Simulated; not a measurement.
A periodic structure is given below.

```yaml
crystal:
  lattice:
    - [3.11529, 0.00000, 0.00000]
    - [0.00000, 3.11529, 0.00000]
    - [0.00000, 0.00000, 15.15299]
  atoms:
    - { symbol: Al, position: [0.50000, 0.50000, 0.10708] }
    - { symbol: Al, position: [0.50000, 0.50000, 0.39642] }
    - { symbol: Al, position: [0.50000, 0.50000, 0.68576] }
    - { symbol: Ga, position: [0.00000, 0.00000, 0.25175] }
    - { symbol: Ga, position: [0.00000, 0.00000, 0.54109] }
    - { symbol: Ga, position: [0.00000, 0.00000, 0.83043] }
    - { symbol: N, position: [0.50000, 0.00000, 0.17654] }
    - { symbol: N, position: [0.50000, 0.00000, 0.46588] }
    - { symbol: N, position: [0.50000, 0.00000, 0.75521] }
    - { symbol: N, position: [0.00000, 0.50000, 0.03763] }
    - { symbol: N, position: [0.00000, 0.50000, 0.32697] }
    - { symbol: N, position: [0.00000, 0.50000, 0.61630] }
```

Before looking at a picture, describe the arrangement of atoms.

Answer. The formula is AlGaN2. Space group: Pmm2 (No. 25). Lattice: primitive orthorhombic. The cell comprises 3 formula units: 3 Al, 3 Ga, 6 N. The polyhedra are AlN4 tetrahedra; they share corners. Al is coordinated by four N in a tetrahedral arrangement at 1.88 Å. Ga takes three kinds of site: 1a with four N in a tetrahedral arrangement at 1.93 Å; 1a with four N in a tetrahedral arrangement at 1.93 Å; 1a with two N in a bent arrangement at 1.93 Å. The coordination, counted out to bonding distance, is N 2 to 4 (mean 3.7). The contacts within bonding distance build AlGaN2 layers parallel to (001).

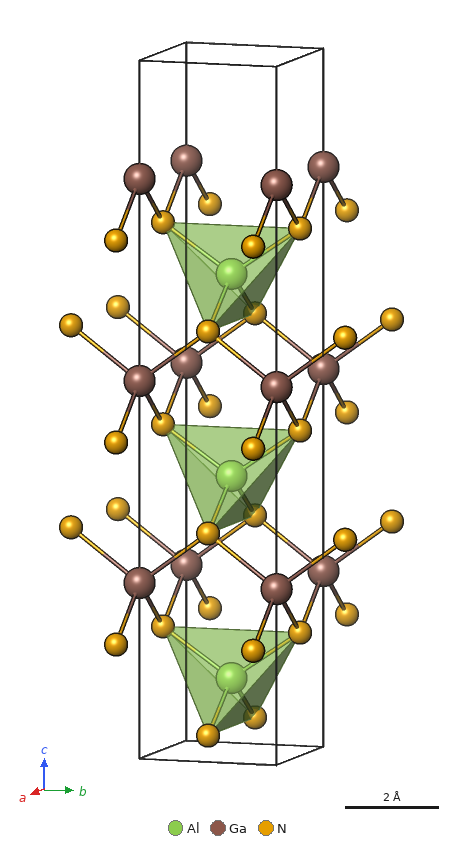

The crystal in a polyhedral representation, seen slightly off an axis. Atoms at the boundary of the conventional unit cell (the box) are drawn once for each face, edge or corner they touch. Some atoms of the next cells are drawn as well. Colours: aluminium green, gallium brown, nitrogen orange.

Starting structure: a structure listed in the Materials Project. The crystal was then opened or pressed together across a cut. It was the input of a calculation with the program.

At this level of theory the run's own cell isn't at rest (forces up to 1.9 eV/Å), so its distances can differ from those at equilibrium, the more so the softer the solid.

Cost: the LDA single point behind this (12 atoms in its input) took 36 s of wall time on 2 threads of Intel Xeon at 2.5 GHz (Skylake/Cascade Lake), with a peak memory of 0.5 GiB. The command was `dft run input.yaml --threads 2 --pin off --max-ram 5120MiB --backend cpu --events-out ev --progress --plain --runs-dir out`. The host was shared with other jobs. The program was a development build.
